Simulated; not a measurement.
## Single-point calculation, with input and output: LaCoO$_{3}$ (part 2 of 2)

The same run, continued: LaCoO$_{3}$ (10 atoms in the cell); DFT PBE, scalar-relativistic, plane waves, PAW, spin-polarised; cutoff 420 eV, 6×6×6 k-mesh, Gaussian smearing of 0.1 eV, collinear spins. The structure derives from an entry of the Crystallography Open Database.

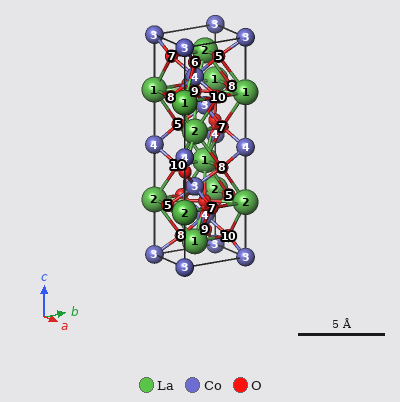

The structure (ball-and-stick view of the cell 3 times as large as that of the calculation, set on its symmetry axes, seen slightly off an axis; atoms are numbered from 1 in the order of the input). An atom can appear more than once, as a periodic image.

## Output, continued
```
--- Per-component energies (eV) ---
  E_band       = -493.179767
  E_kinetic    = 2337.641728
  E_local      = -9874.826949  (includes V_loc(G=0)·N_el)
  E_nonlocal   = 1390.881221
  E_hartree    = 4116.012044
  E_xc         = -1041.065371
  E_vxc        = -1272.968517  (∫ρ·V_xc dr)
  E_paw        = -14805.937614  (= ΣΔE_a)
  E_vpaw       = -1305.949980  (= ΣTr[D̂ρ^β])
  E_aug_tail   = 0.014450  (compensation charges beyond the density's cutoff)
  E_ewald      = -8287.054700
  E_smearing   = -0.044214  (= −TS)
  E_closure    = 0.000000  (closes the sum)
  Σ components = -26164.379405   (vs F -26164.379405, Δ=0.00e0)
--- Forces (eV/Å), atoms counted from 1 ---
  atom   1  La     0.00000000     0.00000000     0.00000000
  atom   2  La    -0.00000000    -0.00000000     0.00000000
  atom   3  Co     0.00000000    -0.00000000    -0.00000000
  atom   4  Co     0.00000000     0.00000000     0.00000000
  atom   5  O     -0.06706242     0.00000000     0.00000000
  atom   6  O      0.03353121     0.05807776     0.00000000
  atom   7  O      0.03353121    -0.05807776    -0.00000000
  atom   8  O      0.06706242     0.00000000     0.00000000
  atom   9  O     -0.03353121    -0.05807776    -0.00000000
  atom  10  O     -0.03353121     0.05807776     0.00000000
  max |Σ_I F_I| component: 2.78e-17 eV/Å
--- Stress (GPa, compression-positive) ---
        4.085454       0.000000       0.000000
        0.000000       4.085454      -0.000000
        0.000000      -0.000000       4.236560
  P = ⅓ Tr σ = 4.1358 GPa (41.358 kbar)
--- Band table (eV; the first three rows and the last of 64) ---
  k-point 0 ↑: bands = ["-82.2439", "-82.2438", "-45.6090", "-45.6080", "-45.4594", "-45.4594", "-45.4583", "-45.4583", "-17.5729", "-17.3354", "-5.2741", "-4.3909", "-4.3909", "-4.2817", "-4.2817", "-4.1164", "-1.7567", "-1.3681", "-1.3681", "-1.1490", "-0.9906", "-0.9906", "6.3848", "8.0125", "8.0125", "8.9253", "8.9253", "9.1189", "9.1610", "9.1610", "9.1894", "10.7566", "10.9920", "10.9920", "11.1922", "11.4100", "11.4100", "11.7760", "11.7760", "11.9791", "12.1106", "12.1106", "12.2981", "12.7770", "12.7770", "13.3409", "13.5678", "13.5678", "16.4888", "16.4888", "16.8084", "16.8084", "17.3223", "17.3223", "17.3598", "17.4526", "17.6040", "17.6119", "17.6579", "17.6579"]
  k-point 1 ↑: bands = ["-82.2439", "-82.2438", "-45.6089", "-45.6080", "-45.4593", "-45.4593", "-45.4583", "-45.4583", "-17.5549", "-17.3494", "-5.3560", "-4.6572", "-4.4242", "-4.3156", "-4.2250", "-4.0926", "-1.6431", "-1.3965", "-1.1286", "-1.0107", "-0.9313", "-0.8343", "6.5826", "8.0720", "8.0723", "8.5803", "8.8304", "8.9420", "9.0218", "9.1532", "9.1727", "10.2618", "10.3490", "11.0197", "11.1825", "11.3786", "11.4320", "11.6734", "11.8513", "11.8958", "12.1059", "12.1361", "12.2125", "13.1506", "13.2354", "13.2400", "13.4953", "13.5210", "16.2307", "16.2335", "16.9533", "16.9556", "17.3096", "17.3174", "17.3497", "17.4612", "17.5601", "17.5947", "17.5971", "17.6697"]
  k-point 2 ↑: bands = ["-82.2439", "-82.2439", "-45.6087", "-45.6082", "-45.4591", "-45.4591", "-45.4585", "-45.4585", "-17.5074", "-17.3888", "-5.4484", "-5.0756", "-4.4696", "-4.4119", "-4.1661", "-4.1079", "-1.4268", "-1.3322", "-0.8541", "-0.8361", "-0.6485", "-0.5156", "7.0238", "7.8928", "8.2356", "8.2394", "8.5931", "8.7007", "8.7832", "9.1323", "9.1653", "9.6775", "9.6906", "10.2093", "11.0302", "11.1796", "11.2443", "11.5083", "11.8501", "11.8511", "12.2817", "12.4543", "12.4690", "12.9827", "13.1735", "13.2242", "13.9871", "14.0770", "15.6152", "15.6422", "17.1480", "17.1869", "17.2894", "17.3068", "17.3589", "17.4745", "17.4956", "17.5228", "17.5443", "17.6023"]
  k-point 31 ↓: bands = ["-80.9241", "-80.9241", "-44.2476", "-44.2476", "-44.2084", "-44.2084", "-44.2084", "-44.2084", "-17.4402", "-17.4402", "-5.1698", "-5.1698", "-4.4094", "-4.4094", "-4.4094", "-4.4094", "-0.8691", "-0.8691", "-0.8691", "-0.8691", "-0.4845", "-0.4845", "7.6061", "7.6061", "8.7264", "8.7264", "8.7264", "8.7264", "9.3626", "9.3626", "9.6360", "9.6360", "9.6360", "9.6360", "11.3009", "11.3009", "11.3009", "11.3009", "11.3505", "11.3505", "13.6605", "13.6605", "13.6605", "13.6605", "13.6670", "13.6670", "15.6729", "15.6729", "15.6729", "15.6729", "17.3530", "17.3530", "17.3530", "17.3530", "17.4260", "17.4260", "17.5117", "17.5117", "17.5734", "17.5734"]
--- Löwdin populations: 10 sites ---
  site symbol       q [e]    m [muB]
     0     La     10.1542     0.0112
     1     La     10.1542     0.0112
     2     Co     15.8197     1.0530
     3     Co     15.8197     1.0530
     4      O      6.6281     0.0462
     5      O      6.6281     0.0462
     6      O      6.6281     0.0462
     7      O      6.6281     0.0462
     8      O      6.6281     0.0462
     9      O      6.6281     0.0462
  spilling = 0.003082 (of n_electrons = 92.000000)
```

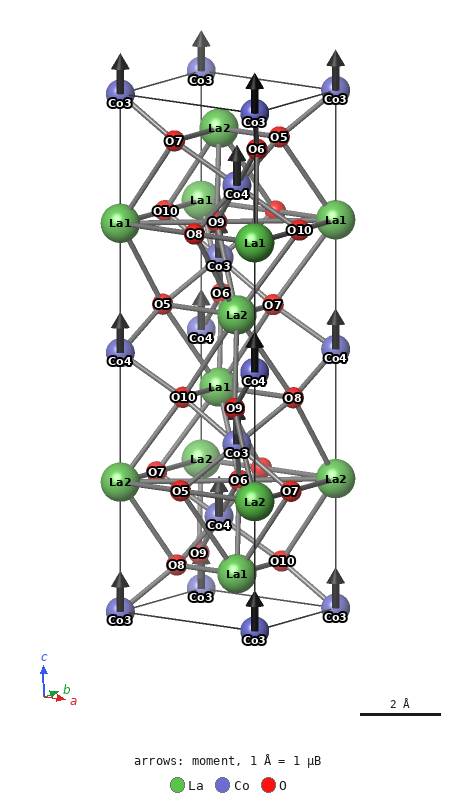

Magnetic moments of the sites as black arrows (ball-and-stick view of the cell 3 times as large as that of the calculation, set on its symmetry axes, seen slightly off an axis; atoms are numbered from 1 in the order of the input); small moments hardly show. The run is collinear, so the axis drawn is arbitrary. Site moments: Co3, Co4 (1.03 μB). They are counted near the atoms and needn't add up to the moment of the cell.

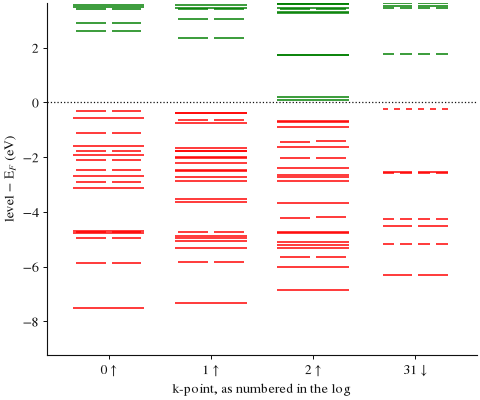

Kohn–Sham levels near the Fermi level (dotted) at the few k-points that the log prints; levels within 0.02 eV of each other stand side by side. The system is metallic on the full mesh.

The run was set up as follows.

## Input file
```yaml
crystal:
  lattice:
    - [2.71967284, 1.57020384, 4.34285923]
    - [-2.71967284, 1.57020384, 4.34285923]
    - [0.0, -3.14040769, 4.34285923]
  atoms:
    - { symbol: La, position: [0.75, 0.75, 0.75] }
    - { symbol: La, position: [0.25, 0.25, 0.25] }
    - { symbol: Co, position: [0.0, 0.0, 0.0], spin: 4.0 }
    - { symbol: Co, position: [0.5, 0.5, 0.5], spin: 4.0 }
    - { symbol: O, position: [0.69785, 0.80215, 0.25] }
    - { symbol: O, position: [0.80215, 0.25, 0.69785] }
    - { symbol: O, position: [0.25, 0.69785, 0.80215] }
    - { symbol: O, position: [0.30215, 0.19785, 0.75] }
    - { symbol: O, position: [0.19785, 0.75, 0.30215] }
    - { symbol: O, position: [0.75, 0.30215, 0.19785] }
basis:
  ecutwfc: 420
kpoints:
  mp_grid: { grid: [6, 6, 6] }
hamiltonian:
  xc: pbe
scf:
  occupations: { method: gaussian, width: 0.1 }
  lower_state_search: "off"
output:
  forces: true
  stress: true
  eigenvalues: true
  populations: true
magnetization:
  spin_polarized: true
```

Launched with:
```bash
dft run input.yaml --threads 8 --pin off --max-ram 14336MiB --backend cpu --events-out ev --progress --plain --runs-dir out
```

## Results in brief

```csv
quantity,value
outcome,converged
space group (tolerance 0.01 Å),R-3c (167)
electrons treated,92
free energy,−26164.3794 eV
Fermi energy,13.895 eV
gap on the k-point mesh,none (metallic)
net moment of the cell,2.41 μB
integrated absolute moment,2.59 μB
pressure,4.14 GPa
largest force (length of the vector),0.067 eV/Å
hardware,"8 threads of Arm Neoverse V1, 24 GiB of memory available, shared host"
wall time,11 s (CPU time 83 s)
peak memory,0.89 GiB
```

The electronic state found may not be the lowest one.
